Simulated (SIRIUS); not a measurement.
## Energy of Sb along an even scaling of the cell

System: Sb (Im-3m, 1 atom in the cell).
Method: Kohn-Sham DFT of a periodic cell, PBEsol, dojo-sr-pbesol-0.4.1-standard, no spin polarisation (SIRIUS 7.12.0).

The 7 runs differ only in the geometry, by an even scaling of the cell at fixed fractional positions. The structure derives from a Materials Project entry.

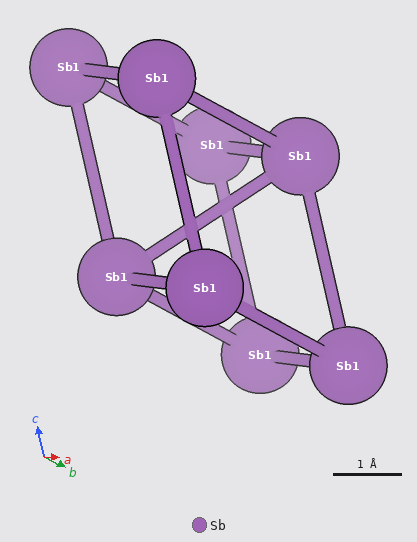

Figure 1. The structure of run 4 (ball-and-stick view of the cell of the calculation, seen at an oblique angle; atoms are numbered from 1 in the order of the input). An atom can appear more than once, as a periodic image.

## Input of run 4
```
{
  "control": {
    "processing_unit": "cpu",
    "verbosity": 2,
    "num_bands_to_print": 14,
    "print_forces": true,
    "print_stress": true
  },
  "parameters": {
    "electronic_structure_method": "pseudopotential",
    "xc_functionals": ["XC_GGA_X_PBE_SOL", "XC_GGA_C_PBE_SOL"],
    "gk_cutoff": 9.0,
    "pw_cutoff": 18.0,
    "ngridk": [10, 10, 10],
    "shiftk": [0, 0, 0],
    "smearing": "fermi_dirac",
    "smearing_width": 0.0018374661,
    "num_bands": 14,
    "num_mag_dims": 0,
    "num_dft_iter": 100,
    "energy_tol": 1e-08,
    "density_tol": 1e-06
  },
  "iterative_solver": {
    "type": "davidson",
    "min_tolerance": 1e-10
  },
  "mixer": {
    "type": "anderson",
    "beta": 0.7,
    "max_history": 8
  },
  "settings": {
    "tol_ne": 1e-10,
    "pseudo_grid_cutoff": 6.5
  },
  "unit_cell": {
    "lattice_vectors": [
      [-3.536321760921, 3.536321760921, 3.536321760921],
      [3.536321760921, -3.536321760921, 3.536321760921],
      [3.536321760921, 3.536321760921, -3.536321760921]
    ],
    "atom_coordinate_units": "lattice",
    "atom_types": ["Sb"],
    "atom_files": {
      "Sb": "Sb.json"
    },
    "atoms": {
      "Sb": [
        [0.0, 0.0, 0.0]
      ]
    }
  }
}
```

Command:
```bash
upf_to_json Sb.upf
OMP_NUM_THREADS=1 sirius.scf --input=sirius.json --output=out.json --task=0
```

Run 3 differs from it as follows:
```diff
-      [-3.536321760921, 3.536321760921, 3.536321760921],
-      [3.536321760921, -3.536321760921, 3.536321760921],
-      [3.536321760921, 3.536321760921, -3.536321760921]
+      [-3.51258734277, 3.51258734277, 3.51258734277],
+      [3.51258734277, -3.51258734277, 3.51258734277],
+      [3.51258734277, 3.51258734277, -3.51258734277]
```

## Results, with one run withheld

| run | volume per atom (Å³) | free energy per atom, from the lowest run given (meV) | pressure (GPa) |
| --- | --- | --- | --- |
| 1 | 24.640 | 23.09 | 4.79 |
| 2 | 25.165 | 10.11 | 3.03 |
| 3 | 25.689 | ? | ? |
| 4 | 26.213 | 0.00 | 0.01 |
| 5 | 26.737 | 1.89 | −1.28 |
| 6 | 27.262 | 7.79 | −2.45 |
| 7 | 27.786 | 17.33 | −3.49 |

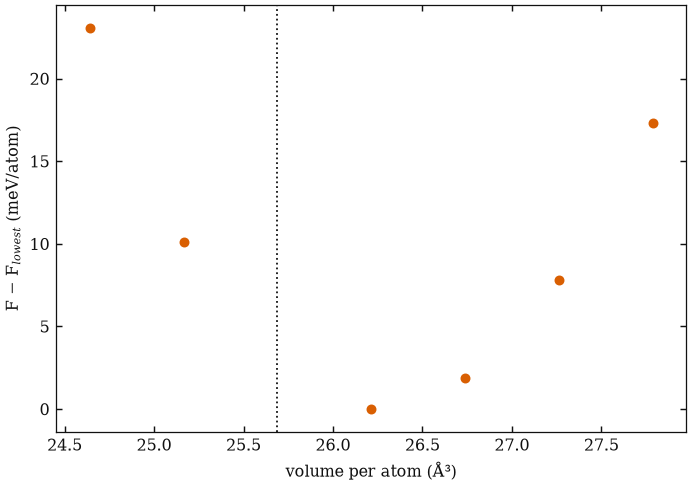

Figure 2. Free energy per atom of the runs given; the dotted line marks run 3.

Fit the runs given and predict run 3.

A cubic polynomial in V^(−2/3) (the Birch–Murnaghan form), fitted to the 6 runs given, misses them by at most 0.01 meV per atom. With x = V^(−2/3) − 0.11319 Å⁻², it reads F = 0.0047029 − 73.761 x + 9.7285e+05 x² + 1.9782e+05 x³ (meV per atom). At run 3 it gives 2.60 meV per atom, and the run itself gives 2.58. The slope of the fit gives a pressure −dF/dV of 1.52 GPa there, and the run prints 1.45 GPa. The two needn't agree exactly: the fit is approximate, and the printed stress is taken on a finite basis. The fit has its minimum at 26.246 Å³ per atom, where V d²F/dV² gives 67.7 GPa: the bulk modulus at this level, since symmetry fixes the shape and the positions.

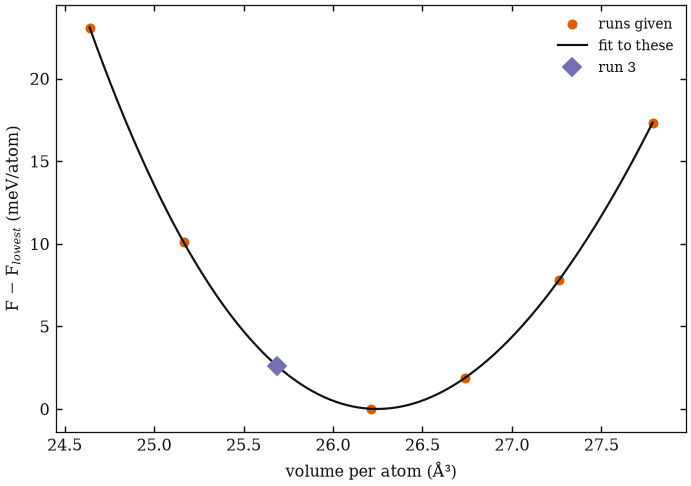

Figure 3. The fit and the withheld run.

## Some lines of the output (run 3)
```
[...]
[find] Free energy (E-TS)             :     -90.77602364 (Ha),    -181.55204728 (Ry)
[find] Efermi                         :       0.46791494
[find] Total energy                   :     -90.77568929 (Ha),    -181.55137858 (Ry)
[find] Free energy (E-TS)             :     -90.77602445 (Ha),    -181.55204891 (Ry)
[find] Efermi                         :       0.46793152
[find] Total energy                   :     -90.77568945 (Ha),    -181.55137890 (Ry)
[find] Free energy (E-TS)             :     -90.77602460 (Ha),    -181.55204921 (Ry)
[find] Efermi                         :       0.46792963
[find] Total energy                   :     -90.77568947 (Ha),    -181.55137894 (Ry)
[find] Free energy (E-TS)             :     -90.77602463 (Ha),    -181.55204926 (Ry)
[find] Efermi                         :       0.46793092
[find] Total energy                   :     -90.77568948 (Ha),    -181.55137896 (Ry)
[find] Free energy (E-TS)             :     -90.77602463 (Ha),    -181.55204927 (Ry)
[find] Efermi                         :       0.46793047
```

Run times: 7 timed runs behind this (PBEsol single point) took 12 to 14 s of wall time each (median 13 s), on one thread of Intel Xeon 6975P-C (Granite Rapids). The hosts were shared, so the times are rough.
